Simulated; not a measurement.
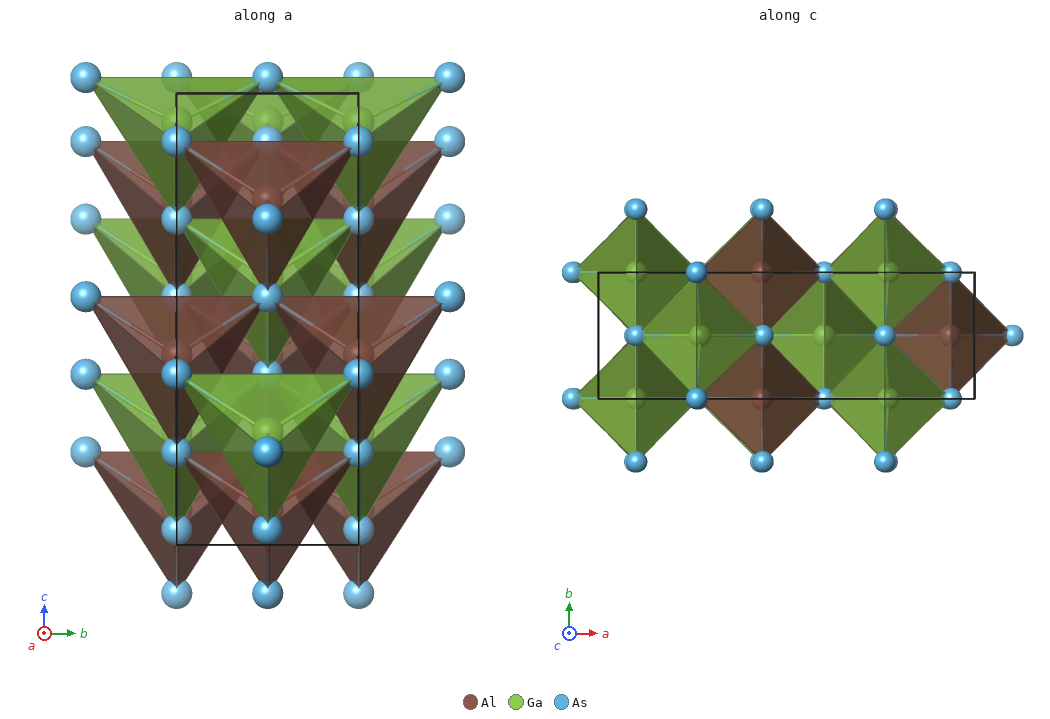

An orthographic polyhedral view of the structure, along the a axis and along the c axis. Lines trace the edges of the conventional unit cell. A few atoms beyond the faces are included.

AlGaAs₂, space group Cm (No. 8), a = 13.30 Å, b = 4.01 Å, c = 11.07 Å, α = 90.00°, β = 115.87°, γ = 90.00°.

Calculation details: DFT PBEsol, scalar-relativistic, plane waves, PAW; an energy cutoff of 420 eV, k-points about 0.24 Å⁻¹ apart, Gaussian smearing of 0.05 eV, no spin polarisation.

**What is the band gap, if any?**

A semiconductor at this level, with a gap of 0.80 eV on the k-mesh (the true edges may lie between mesh points, so the gap can be somewhat smaller).

**What is the pressure at this volume?**

The computed pressure is 2.6 GPa (compressed: it would expand). The stress isn't hydrostatic: its largest component is 4.2 GPa in size.

The cell started as a structure listed in the Materials Project. The crystal was then opened or pressed together across a cut. It was run through an electronic-structure code as a DFT input.

At this level of theory the run's own cell isn't at rest (forces up to 2.9 eV/Å), so its distances can differ from those at equilibrium, the more so the softer the solid.

The PBEsol single point behind this (12 atoms in its input) took 57 s of wall time on 2 threads of Arm Neoverse V1, with a peak memory of 0.97 GiB. The command was `dft run input.yaml --threads 2 --pin off --max-ram 5120MiB --backend cpu --events-out ev --progress --plain --runs-dir out`. The host was shared with other jobs. The program was a development build.
